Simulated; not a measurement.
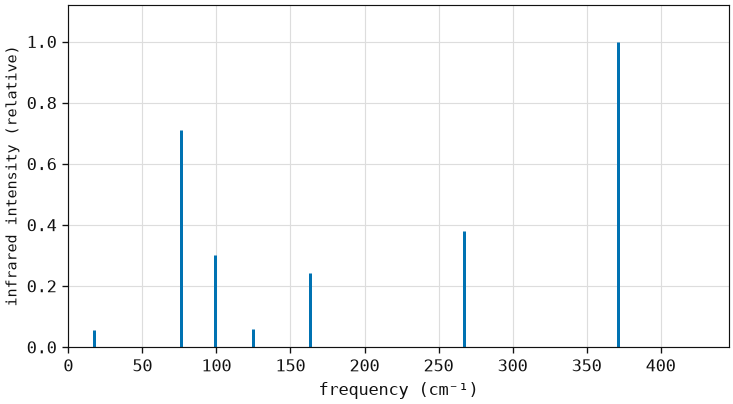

The plot gives the computed infrared spectrum of the zone-centre phonons for Ba₂ZrS₄, space group I4/mmm (No. 139). The spectrum is scaled to its strongest line. These are zero-field (TO) frequencies; inactive modes don't show.

Structure:
```cif
data_structure
_symmetry_space_group_name_H-M 'P 1'
_symmetry_Int_Tables_number 1
_cell_length_a 8.5296
_cell_length_b 8.5296
_cell_length_c 8.5296
_cell_angle_alpha 146.431
_cell_angle_beta 146.431
_cell_angle_gamma 48.208
_cell_volume 188.95
loop_
_atom_site_label
_atom_site_type_symbol
_atom_site_fract_x
_atom_site_fract_y
_atom_site_fract_z
_atom_site_occupancy
Ba1 Ba 0.64102 0.64102 0.00000 1
Ba2 Ba 0.35898 0.35898 0.00000 1
Zr1 Zr 0.00000 0.00000 0.00000 1
S1 S 0.50000 0.00000 0.50000 1
S2 S 0.00000 0.50000 0.50000 1
S3 S 0.83580 0.83580 0.00000 1
S4 S 0.16420 0.16420 0.00000 1
```

Calculation: perturbation theory at the zone centre of a relaxed insulator, optical modes (intensities summed over a level), dielectric tensors and Born charges, a negative frequency is imaginary, spin-unpolarised plane waves. Level: PBEsol.

periodic directions 3; potentials PAW; wave cutoff 420 eV; k mesh 6×6×6.

Q: Which are the strongest infrared lines?

A: The strongest infrared line is at 371.3 cm⁻¹, followed by 76.4 (71 % of it), 267.2 (38 % of it) and 98.8 (30 % of it).

Note: field response not settled on the k mesh.

Run time: the PBEsol phonon run behind this took 3.5 min on 4 threads of AMD EPYC 9R45 (Zen 5), with a peak memory of 4 GiB. The command was `dft run input.yaml --threads 4 --pin off --max-ram 7372MiB --backend cpu --events-out ev --progress --plain --runs-dir out`. The host was shared, so the time is rough. The program was a development build.
